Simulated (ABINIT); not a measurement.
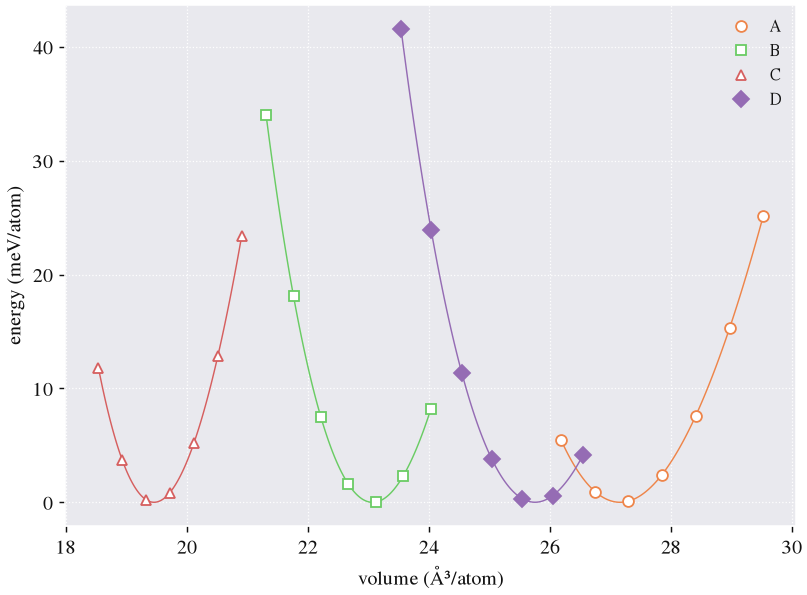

The picture above shows the energy against volume, with one curve for each compound, for AlAs, CuI, HgS and ZnS (all in space group F-43m (No. 216)). The labels are replaced by letters.

Calculation (ABINIT 10.8.3): plane-wave DFT, no spin polarisation; energies at scaled volumes of the given cell, shape and fractions fixed, counted from the fit's minimum, third-order Birch-Murnaghan fit. Level: PBE with D3.

occupations Fermi–Dirac; smearing width 0.05 eV; potentials JTH PAW PBE v2.0.

Which letter stands for which compound?

Answer. A: CuI; B: AlAs; C: ZnS; D: HgS.

Keep in mind: pressures at fixed basis lie under the slope of the energies; spin-orbit coupling left out, heavy elements (HgS); the cutoff is too low for a sound stress, which is left out (ZnS).

Cost: 4 timed runs behind this (PBE+D3 equation of state; inputs of 2 atoms) needed 94 s to 4.4 min of wall time each, on one thread of various Arm Neoverse and Intel Xeon processors. The hosts were shared with other jobs, which can slow a run.
